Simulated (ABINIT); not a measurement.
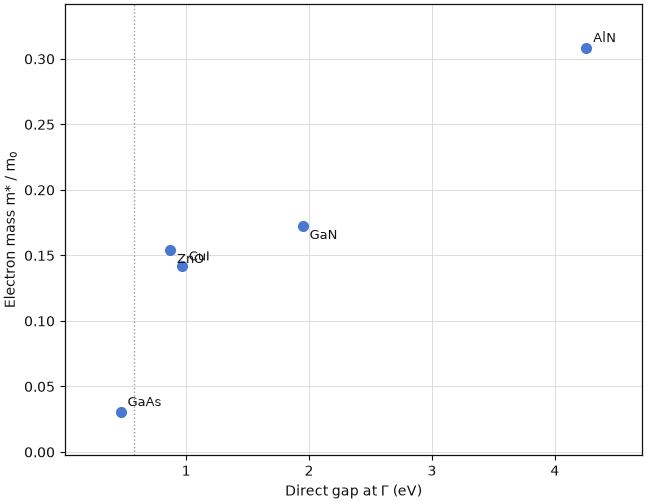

Electron mass at the conduction-band bottom at Γ (harmonic mean of the principal masses, from density-functional perturbation theory in ABINIT) against the direct gap on the same cell, functional and potentials, for wurtzite compounds. No spin polarisation, no spin-orbit coupling; potentials: PseudoDojo NC SR LDA v0.4 stringent, PseudoDojo NC SR PBE v0.4.1 standard and PseudoDojo NC SR PBEsol v0.4.1 standard.

```csv
compound,functional,a (Å),gap at Γ (eV),m*/m0
GaAs,PBE,3.994,0.467,0.031
ZnO,PBE,3.249,0.869,0.154
CuI,PBEsol,4.310,0.966,0.142
GaN,PBEsol,3.180,1.948,0.172
AlN,LDA,3.113,4.256,0.309
```

> CdSe (PBEsol, a = 4.300 Å) has a gap of 0.575 eV (dotted line). Estimate its electron mass.

The two-band k·p rule m0/m* = 1 + Ep/Eg turns each pair into an energy Ep: GaAs 14.7, ZnO 4.8, CuI 5.8, GaN 9.4 and AlN 9.5 eV, with a median of 9.4 eV. Ep varies from compound to compound, so the gap fixes the mass only roughly. With the median, m*/m0 = 1/(1 + 9.4/0.575) = 0.058. The run gives 0.056 (Ep = 9.6 eV), so the estimate is 2 % high.

This Ep is only what the two-band rule gives at this level of theory; tabulated Kane energies are larger. An understated gap makes such a mass too light. Spin-orbit coupling is left out, which matters for I, Se and As. The usual form of GaAs is zincblende. ZnO: the cell was built from a pattern and not relaxed, so its bond lengths can be off. The usual form of CuI is zincblende.

Cost: 12 timed runs behind this (inputs of 4 atoms) took 23 s to 21 min of wall time each (median 4.7 min), on 1 to 4 threads or MPI ranks of various AMD EPYC, Arm Neoverse and Intel Xeon processors. For example: LDA single point, 28 s on one thread; PBE single point (2 runs), 2.8 to 3.6 min each on one thread; PBEsol single point (3 runs), 36 s to 5.9 min each on 1 to 4 threads or MPI ranks. Each time covers all that its run computed. The hosts were shared, so the times are rough.
